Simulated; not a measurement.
## Si: a changed input and its effect

System: Si (P6₃/mmc, 4 atoms in the cell).
Method of run A: DFT r2SCAN, scalar-relativistic, plane waves, PAW, no spin polarisation.

The structure derives from a Materials Project entry. Text and figures count atoms from 1; the logs count them from 0 in places.

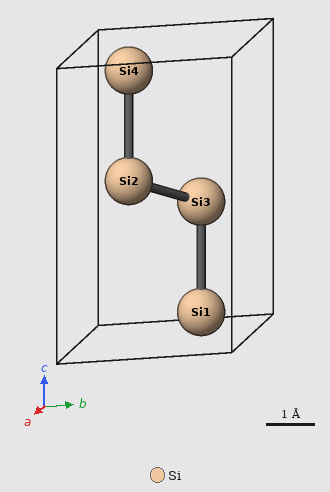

**Figure 1.** The structure (ball-and-stick view of the cell of the calculation, seen slightly off an axis; atoms are numbered from 1 in the order of the input). An atom can appear more than once, as a periodic image.

### Input, run A
```yaml
crystal:
  lattice:
    - [3.8319083576, 0.0, 0.0]
    - [-1.9159541788, 3.3185299827, 0.0]
    - [0.0, 0.0, 6.3418199365]
  atoms:
    - { symbol: Si, position: [0.3333333333, 0.6666666667, 0.0630908785] }
    - { symbol: Si, position: [0.6666666667, 0.3333333333, 0.5630908785] }
    - { symbol: Si, position: [0.3333333333, 0.6666666667, 0.4369091215] }
    - { symbol: Si, position: [0.6666666667, 0.3333333333, 0.9369091215] }
basis:
  ecutwfc: 500
kpoints:
  mp_grid: { grid: [12, 12, 6] }
  band_path: { path: [VBM, CBM], npoints: 2 }
hamiltonian:
  xc: r2scan
scf:
  occupations: { method: gaussian, width: 0.02 }
output:
  forces: true
  stress: true
  eigenvalues: true
checkpoint:
  read: start.run
  write: ck
  compress: false
  write_wavefunctions: false
  write_every: 100000
```

Command:
```bash
dft run input.yaml --threads 1 --pin off --max-ram 2560MiB --backend cpu --events-out ev --progress --plain --runs-dir out
```

Hardware: 1 thread of Arm Neoverse V2, 24 GiB of memory available, shared host.

### Output, shortened to warnings, some set-up lines, iterations and results (run A)
```
Basis set: ecut = 500 eV, 2033 PW (Γ), exchange–correlation on 120×120×192 points (64 copies of the dense FFT grid, shifted against one another)
Symmetry: 24 space group operations
k-points: 76 of 864
Initial density: read from a saved state, or passed on in memory by an earlier SCF of this step, an earlier step, the calling program or the single point that the run made first
[...]
SCF iter   1: F=—  HF=-2556.214773 eV  |F-HF|=—  |Δ(HF+E_count)|=         —  Δρ=2.65e-7  dr2=3.65e-11  dr2_τ=2.14e-12  ethr=4.17e-8  ⟨swp⟩=3.1  Hψ=9709  notcnv=0
SCF iter   2: F=-2556.214773 eV  HF=-2556.214773 eV  |F-HF|=2.32e-11  |Δ(HF+E_count)|=   9.22e-9  Δρ=1.35e-7  dr2=9.16e-12  dr2_τ=7.14e-13  ethr=1.00e-12  ⟨swp⟩=5.5  Hψ=4171  …
SCF 1 converged in 2 iterations: F = -2556.214773 eV  dr2 = 9.16e-12
NSCF: frozen V_eff on 28 k-points
NSCF: frozen V_eff on 28 k-points
NSCF: frozen V_eff on 28 k-points
NSCF: frozen V_eff on 28 k-points
NSCF: frozen V_eff on 9 k-points
NSCF: frozen V_eff on 8 k-points
NSCF: frozen V_eff on 8 k-points
NSCF: frozen V_eff on 8 k-points
NSCF: frozen V_eff on 5 k-points
NSCF: frozen V_eff on 3 k-points
SCF converged after 2 iterations
Free energy (F): -2556.214773 eV
Harris-Foulkes:  -2556.214773 eV  (|F-HF|=2.32e-11)
Internal energy: -2556.214773 eV  (E = F + TS)
E sigma→0 (E₀):  -2556.214773 eV
Fermi energy:    6.656230 eV
--- Per-component energies (eV) ---
  E_band       = 12.914432
  E_kinetic    = 161.658067
  E_local      = -108.624472  (includes V_loc(G=0)·N_el)
  E_nonlocal   = 99.959093
  E_hartree    = 30.543518
  E_xc         = -206.020372
  E_vxc        = -198.977454  (∫ρ·V_xc dr)
  E_paw        = -2078.028619  (= ΣΔE_a)
  E_vpaw       = -9.974727  (= ΣTr[D̂ρ^β])
  E_aug_tail   = 0.000017  (compensation charges beyond the density's cutoff)
  E_vtau       = 7.786894  (kinetic-family band-sum trace: ∫τ·v_τ [+ j·A + Jᵃ·Aᵃ] dr)
  E_ewald      = -455.396272
  E_core_change = -0.305732  (= ΣΔE_core)
  E_smearing   = -0.000000  (= −TS)
  E_closure    = 0.000000  (closes the sum)
  Σ components = -2556.214773   (vs F -2556.214773, Δ=0.00e0)
--- Forces (eV/Å), atoms counted from 1 ---
  atom   1  Si    -0.00000000    -0.00000000    -0.00280034
  atom   2  Si    -0.00000000     0.00000000    -0.00280034
  atom   3  Si     0.00000000    -0.00000000     0.00280034
  atom   4  Si     0.00000000     0.00000000     0.00280034
  max |Σ_I F_I| component: 2.08e-17 eV/Å
--- Stress (GPa, compression-positive) ---
        0.005187       0.000000       0.000000
        0.000000       0.005187      -0.000000
        0.000000      -0.000000       0.015612
  P = ⅓ Tr σ = 0.0087 GPa (0.087 kbar)
```

The input of run B differs as follows (lines with − go, lines with + come):
```diff
-    - [3.8319083576, 0.0, 0.0]
-    - [-1.9159541788, 3.3185299827, 0.0]
-    - [0.0, 0.0, 6.3418199365]
+    - [3.702526602, 0.0, 0.0]
+    - [-1.851263301, 3.2064820956, 0.0]
+    - [0.0, 0.0, 6.1429916815]
-    - { symbol: Si, position: [0.3333333333, 0.6666666667, 0.0630908785] }
-    - { symbol: Si, position: [0.6666666667, 0.3333333333, 0.5630908785] }
-    - { symbol: Si, position: [0.3333333333, 0.6666666667, 0.4369091215] }
-    - { symbol: Si, position: [0.6666666667, 0.3333333333, 0.9369091215] }
+    - { symbol: Si, position: [0.3333333333, 0.6666666667, 0.0635246424] }
+    - { symbol: Si, position: [0.6666666667, 0.3333333333, 0.5635246424] }
+    - { symbol: Si, position: [0.3333333333, 0.6666666667, 0.4364753576] }
+    - { symbol: Si, position: [0.6666666667, 0.3333333333, 0.9364753576] }
```

Predict how the results change.

With the same functional and potentials, run B lies 66.3 meV per atom higher. The gap on the mesh goes from 0.61 to 0.37 eV. The pressure goes from 0.01 to 11.99 GPa. The volume per atom goes from 20.16 to 18.23 Å³. The plane waves at Γ go from 2033 to 1835.

### Output, shortened to warnings, some set-up lines, iterations and results (run B)
```
Basis set: ecut = 500 eV, 1835 PW (Γ), exchange–correlation on 120×120×180 points (64 copies of the dense FFT grid, shifted against one another)
Symmetry: 24 space group operations
k-points: 76 of 864
Initial density: read from a saved state, or passed on in memory by an earlier SCF of this step, an earlier step, the calling program or the single point that the run made first
[...]
SCF iter   1: F=—  HF=-2555.949479 eV  |F-HF|=—  |Δ(HF+E_count)|=         —  Δρ=3.03e-7  dr2=6.04e-11  dr2_τ=1.56e-12  ethr=4.20e-8  ⟨swp⟩=3.0  Hψ=9663  notcnv=0
SCF iter   2: F=-2555.949479 eV  HF=-2555.949479 eV  |F-HF|=1.82e-12  |Δ(HF+E_count)|=   1.03e-8  Δρ=8.77e-8  dr2=3.53e-12  dr2_τ=3.10e-13  ethr=1.00e-12  ⟨swp⟩=5.3  Hψ=4143  …
SCF 1 converged in 2 iterations: F = -2555.949479 eV  dr2 = 3.53e-12
NSCF: frozen V_eff on 28 k-points
NSCF: frozen V_eff on 28 k-points
NSCF: frozen V_eff on 28 k-points
NSCF: frozen V_eff on 28 k-points
NSCF: frozen V_eff on 12 k-points
NSCF: frozen V_eff on 8 k-points
NSCF: frozen V_eff on 8 k-points
NSCF: frozen V_eff on 8 k-points
NSCF: frozen V_eff on 5 k-points
NSCF: frozen V_eff on 3 k-points
SCF converged after 2 iterations
Free energy (F): -2555.949479 eV
Harris-Foulkes:  -2555.949479 eV  (|F-HF|=1.82e-12)
Internal energy: -2555.949479 eV  (E = F + TS)
E sigma→0 (E₀):  -2555.949479 eV
Fermi energy:    7.720372 eV
--- Per-component energies (eV) ---
  E_band       = 25.538587
  E_kinetic    = 168.802199
  E_local      = -96.792239  (includes V_loc(G=0)·N_el)
  E_nonlocal   = 103.109466
  E_hartree    = 28.253715
  E_xc         = -209.261380
  E_vxc        = -203.373127  (∫ρ·V_xc dr)
  E_paw        = -2078.811561  (= ΣΔE_a)
  E_vpaw       = -10.649196  (= ΣTr[D̂ρ^β])
  E_aug_tail   = 0.000017  (compensation charges beyond the density's cutoff)
  E_vtau       = 7.934046  (kinetic-family band-sum trace: ∫τ·v_τ [+ j·A + Jᵃ·Aᵃ] dr)
  E_ewald      = -470.943963
  E_core_change = -0.305732  (= ΣΔE_core)
  E_smearing   = -0.000000  (= −TS)
  E_closure    = -0.000000  (closes the sum)
  Σ components = -2555.949479   (vs F -2555.949479, Δ=0.00e0)
--- Forces (eV/Å), atoms counted from 1 ---
  atom   1  Si     0.00000000    -0.00000000     0.00065364
  atom   2  Si     0.00000000     0.00000000     0.00065364
  atom   3  Si    -0.00000000    -0.00000000    -0.00065364
  atom   4  Si    -0.00000000     0.00000000    -0.00065364
  max |Σ_I F_I| component: 3.70e-17 eV/Å
--- Stress (GPa, compression-positive) ---
       11.992262       0.000000      -0.000000
        0.000000      11.992262       0.000000
       -0.000000       0.000000      11.997482
  P = ⅓ Tr σ = 11.9940 GPa (119.940 kbar)
```

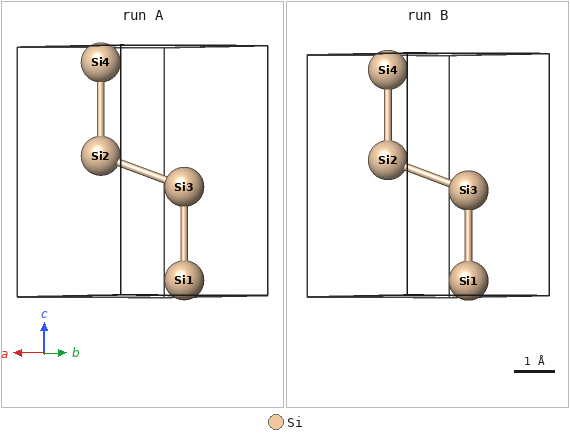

**Figure 2.** The two input geometries at one scale (ball-and-stick view of the cell of the calculation, seen at an oblique angle). No atom moves by more than 0.005 Å relative to the cell. Cell: a = b 3.832 → 3.703 Å (−3.4 %), c 6.342 → 6.143 Å (−3.1 %). Volume −9.6 %. Among the contacts that change: Si1–Si3 2.371 → 2.291 Å, Si1–Si4 2.353 → 2.276 Å.

### The two runs side by side

```csv
quantity,run A,run B
outcome,converged,converged
free energy per atom (eV),−639.0537,−638.9874
gap on the mesh (eV),0.61,0.37
pressure (GPa),0.01,11.99
volume per atom (Å³),20.16,18.23
largest force (eV/Å),0.003,0.001
irreducible k-points,76,76
plane waves at Γ,2033,1835
wall time (shared host),16 s,14 s
```

For run B: The cell is under a pressure of 12.0 GPa at this level, so it is not at its volume of zero pressure.
